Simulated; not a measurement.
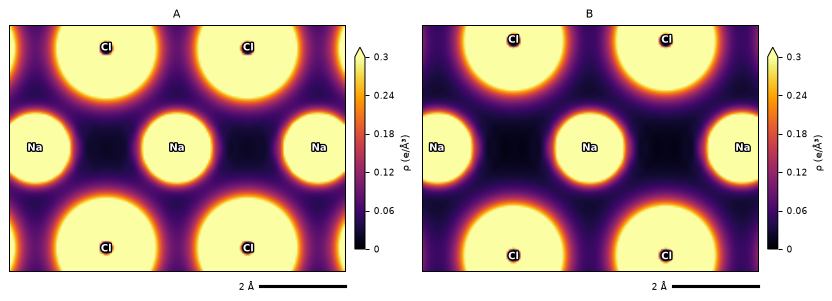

NaCl. The valence charge density (pseudo) of two cells that differ in size, on the (011) plane of each (indices in the axes of the calculation cell), at one length scale and on one colour scale: B has 23.7 Å³ an atom and A 18.9.

Computed with DFT PBE, scalar-relativistic, plane waves, PAW.

In a PAW calculation such maps are meaningful between the atoms, not at the nuclei.

The larger cell:

```yaml
crystal:
  lattice:
    - [3.61815, 0.00000, 0.00000]
    - [0.00000, 3.61815, 0.00000]
    - [0.00000, 0.00000, 3.61815]
  atoms:
    - { symbol: Na, position: [0.00000, 0.00000, 0.00000] }
    - { symbol: Cl, position: [0.50000, 0.50000, 0.50000] }
```

The smaller cell: a = 3.359 Å, b = 3.359 Å, c = 3.359 Å, α = 90.00°, β = 90.00°, γ = 90.00°.

Q: What changes from the larger cell to the smaller?

A: From the larger cell to the smaller, the shortest Na–Cl contact goes from 3.13 to 2.91 Å, and the density at its midpoint from 0.08 to 0.12 e/Å³; the pressure goes from −1.9 to 4.5 GPa; the Kohn–Sham gap goes from 3.7 eV to 4.4 eV.

Timing: of two timed runs behind this (PBE single point; inputs of 2 atoms), the shorter needed 0.82 s of wall time and the longer 1.1 s, on one thread of Arm Neoverse V2. The hosts were shared with other jobs. The program was a development build.
